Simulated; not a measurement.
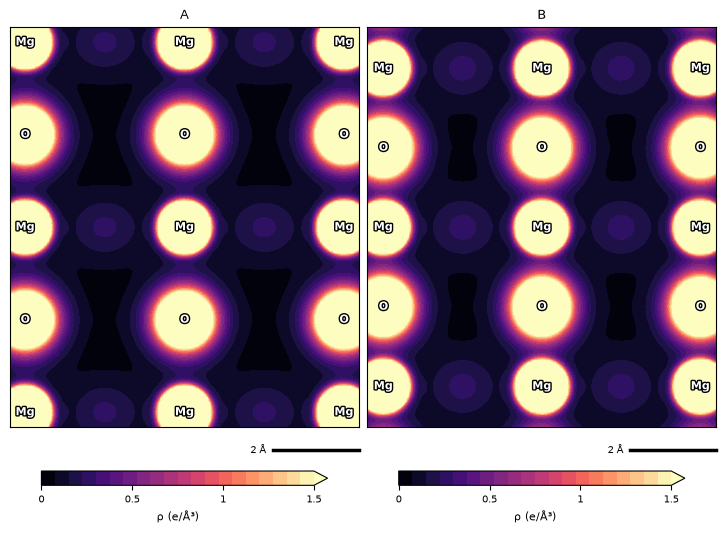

MgO. The valence charge density (pseudo) of two cells that differ in size and shape, on the (100) plane of each (indices in the axes of the calculation cell), at one length scale and on one colour scale: A has 12.7 Å³ an atom and B 10.8.

These are results of DFT PBE, scalar-relativistic, plane waves, PAW, not measurements.

Core electrons are frozen (PAW), and the valence fields are smoothed inside the atomic spheres.

The larger cell:

```
Mg O
1.0
     3.70115    0.00000    0.00000
    -1.85057    3.20529    0.00000
     0.00000    0.00000    4.29629
Mg O
2 2
Cartesian
  1.8506 1.0684 3.2222
  0.0000 2.1369 1.0741
  1.8506 1.0684 1.0741
  0.0000 2.1369 3.2222
```

The smaller cell: a = 3.680 Å, b = 3.680 Å, c = 3.693 Å, α = 90.00°, β = 90.00°, γ = 120.00°.

Q: What changes from the larger cell to the smaller?

A: From the larger cell to the smaller, one Mg–O contact goes from 2.15 to 1.85 Å, and the density at its midpoint from 0.31 to 0.6 e/Å³; the pressure goes from −11 to 19 GPa; the Kohn–Sham gap goes from 2.8 eV to 3.6 eV.

Time and hardware: of two timed runs behind this (PBE single point; inputs of 4 atoms), the shorter took 3.5 s of wall time and the longer 4 s, on one thread of Arm Neoverse V2. The hosts were shared, so the times are rough. The program was a development build.
